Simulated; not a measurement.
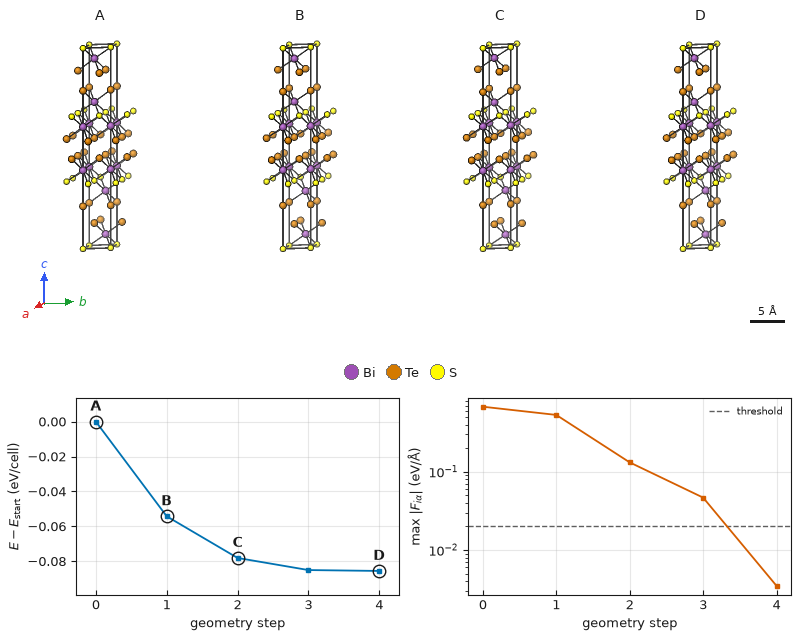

Frames of a relaxation of solid Bi$_{2}$Te$_{2}$S (set up in R-3m), marked on the history of the run. The picture is a ball-and-stick view of the conventional cell (3 times the calculation's cell), seen slightly off an axis. Lengths and directions refer to the drawn axes.

Computed with DFT, PBE, plane-wave PAW, default files, scalar-relativistic, frozen cores. Settings: plane-wave cutoff 420 eV; k-point mesh 8 × 8 × 8; occupations fermi dirac; smearing width 0.02 eV; no spin polarisation; potentials kind: paw, frozen_core: stored; atoms relaxed in a fixed cell; force threshold 0.02 eV/Å; at most 60 steps.

What happens along the run?

Over 4 geometry steps the energy falls by 85.5 meV per cell of the calculation. Largest force component: 0.68 eV/Å at the start, 0.0035 eV/Å at the end. The largest moves, 0.15 Å, are those of Te atoms. Largest moves by element: Te 0.15 Å, Bi 0.04 Å. S stays in place. The cell stays as it was. Near-neighbour distances that change, for instance: Bi–Te 3.122 → 3.059 Å, Bi–S 3.052 → 3.029 Å. Among the angles between lasting bonds that change: Bi–Te–Bi 87.5° → 89.8°, Te–Bi–Te 87.5° → 89.8°. The space group stays R-3m (No. 166). From step 0 to 1: Te atoms move most (0.13 Å), energy −54.2 meV per cell of the calculation. From step 1 to 2: Bi atoms move most (0.11 Å), energy −23.9 meV per cell of the calculation. From step 2 to 4: Te atoms move most (0.04 Å), energy −7.4 meV per cell of the calculation.

```
step  E − E(0), meV/atom  largest force component, eV/Å
   0                0.00                         0.6779
   1              -10.85                         0.5322
   2              -15.62                         0.1317
   3              -17.01                         0.0467
   4              -17.11                         0.0035
```

Run time: the run behind this (5 atoms in its input) took 3.1 min (wall time) on one thread of AMD EPYC (Zen 3), with a peak memory of 0.69 GiB. Command: `dft run input.yaml --threads 1 --pin off --max-ram 3072MiB --backend cpu --events-out ev --progress --plain --runs-dir out`. The host was shared with other jobs. The program was a development build.
